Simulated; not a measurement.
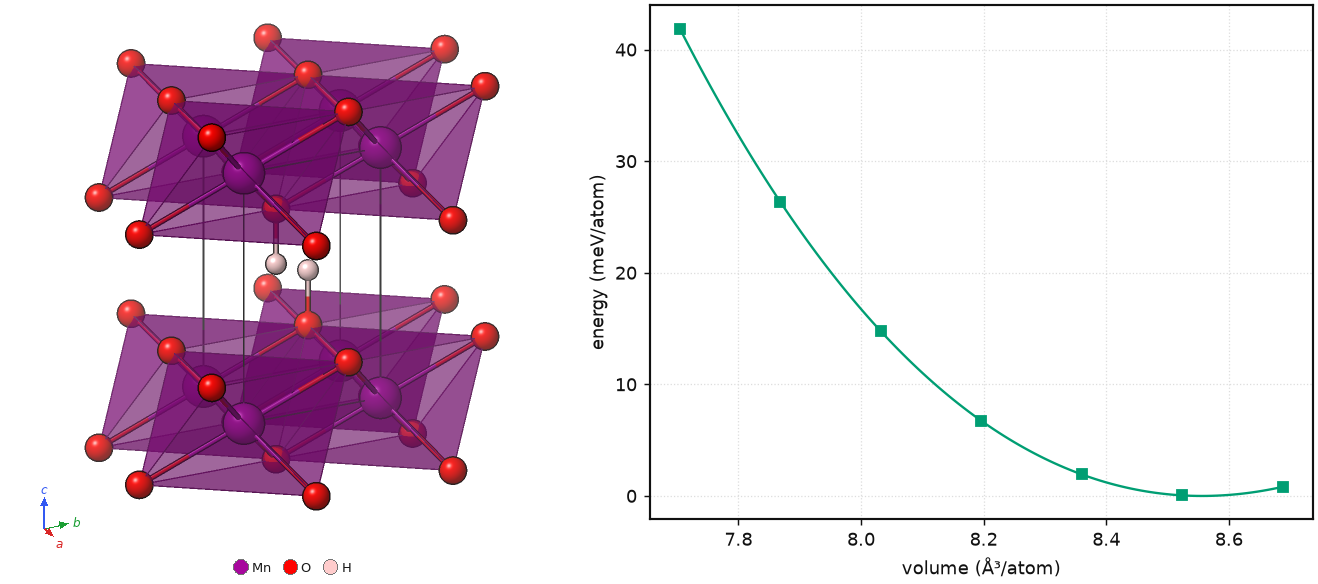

Plotted: energy against volume for MnH₂O₂, space group P-3m1 (No. 164). The conventional cell is drawn beside the plot.

The given structure:
```xyz
5
Lattice="3.2500 0.0000 0.0000 -1.6250 2.8146 0.0000 0.0000 0.0000 4.4800" Properties=species:S:1:pos:R:3 pbc="T T T"
Mn    0.0000    0.0000    0.0000
O     1.6250    0.9382    3.4675
O     0.0000    1.8764    1.0125
H     1.6250    0.9382    2.4819
H     0.0000    1.8764    1.9981
```

How it was computed, with an electronic-structure code: all-electron LAPW DFT, collinear spins; energies at scaled volumes of the given cell, shape and fractions fixed, counted from the fit's minimum, third-order Birch-Murnaghan fit. Level: PBEsol, collinear spin.

```json
{"setting": "k mesh", "value": "9×9×6"}
{"setting": "occupations", "value": "Fermi–Dirac"}
{"setting": "smearing width", "value": "0.05 eV"}
{"setting": "potentials", "value": "all electron LAPW, scalar relativistic"}
{"setting": "program settings", "value": "basis error eV/atom 0.002"}
```

This calculation gives: equilibrium volume 8.56 Å³/atom and bulk modulus 132 GPa.

Now the level changes from PBEsol to LDA. How do these quantities change?

The equilibrium volume falls from 8.56 to 8.29 Å³/atom (−3.2 %) and the bulk modulus rises from 132 to 143 GPa (+8.3 %).

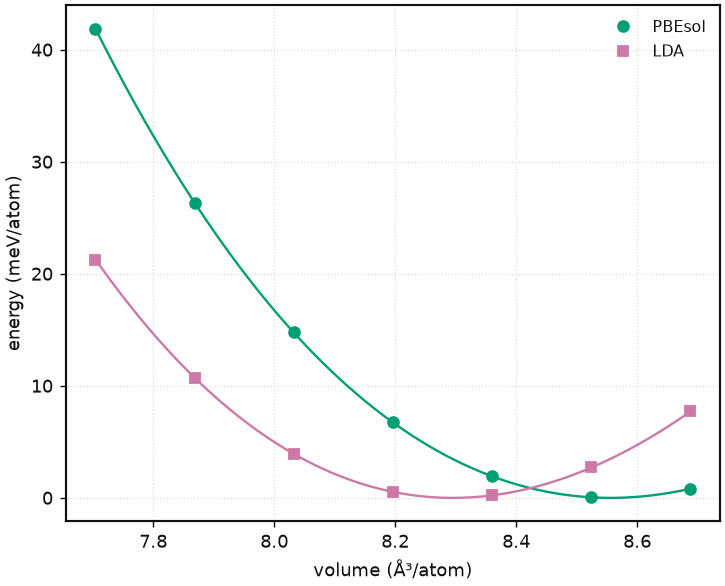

The two results together.

For both, limits of the calculation: the atomic fractions, and in a volume scan the shape, are frozen while scaling, which makes layered, chain and framework solids too stiff.

V0 and the bulk modulus come from third-order Birch–Murnaghan fits.

Wall times with 5 atoms in the input: LDA equation of state, 2.2 min; PBEsol equation of state, 2.2 min. They ran on 4 threads of Intel Xeon 6975P-C (Granite Rapids). This isn't a like-for-like benchmark. The hosts were shared, so the times are rough. The program was a development build.
